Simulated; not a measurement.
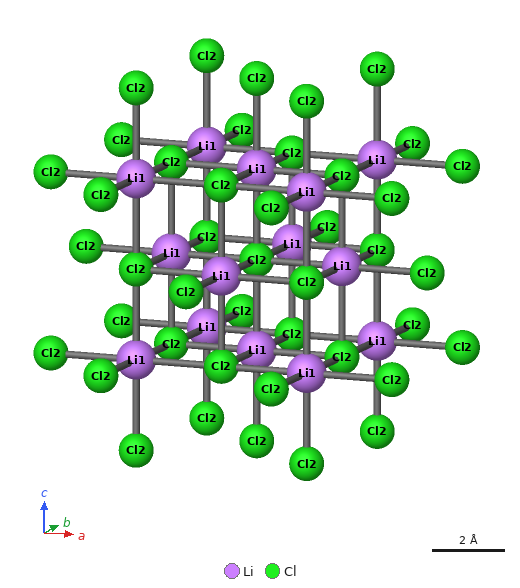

Reference structure: a symmetric starting cell of LiCl. Style: ball-and-stick. Shown: the conventional cell (4 times the calculation's cell), slightly off an axis. Lengths and directions refer to the drawn axes.

These are results of DFT PBE, scalar-relativistic, plane waves, PAW, not measurements. Set-up: plane-wave cutoff 420 eV; k-point mesh 8 × 8 × 8; occupations gaussian; smearing width 0.02 eV; no spin polarisation.

Now this is done to it. All lengths are scaled by +2.7 % (volume +8.4 %), the atoms keeping their fractional coordinates. No relaxation follows. The starting cell wasn't computed here and needn't be at equilibrium, so the pressure needn't be due to the change alone.

The input:
```yaml
crystal:
  lattice:
    - [0.0, 2.6343419388, 2.6343419388]
    - [2.6343419388, 0.0, 2.6343419388]
    - [2.6343419388, 2.6343419388, 0.0]
  atoms:
    - { symbol: Li, position: [0.0, 0.0, 0.0] }
    - { symbol: Cl, position: [0.5, 0.5, 0.5] }
basis:
  ecutwfc: 420
kpoints:
  mp_grid: { grid: [8, 8, 8] }
hamiltonian:
  xc: pbe
scf:
  occupations: { method: gaussian, width: 0.02 }
output:
  forces: true
  stress: true
  eigenvalues: true
```

Command:
```bash
dft run input.yaml --threads 1 --pin off --max-ram 1331MiB --backend cpu --events-out ev --progress --plain --runs-dir out
```

> Predict the response.

The pressure is −1.9 GPa (not all of it need come from the change, since the unchanged cell can be under pressure at this level too). All forces vanish by symmetry. Some distances before and after: Cl–Li 2.565 → 2.634 Å. The space group stays Fm-3m (No. 225).

Drawn alike, the variant:

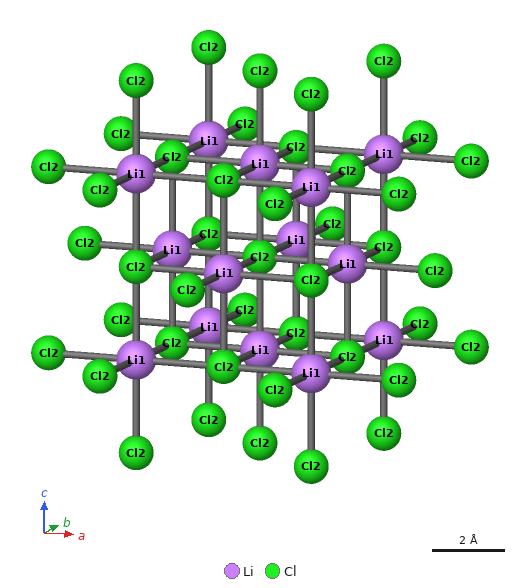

Timing: the PBE single point behind this (2 atoms in its input) took 1.6 s (wall time) on one thread (processor not recorded). The program was a development build.
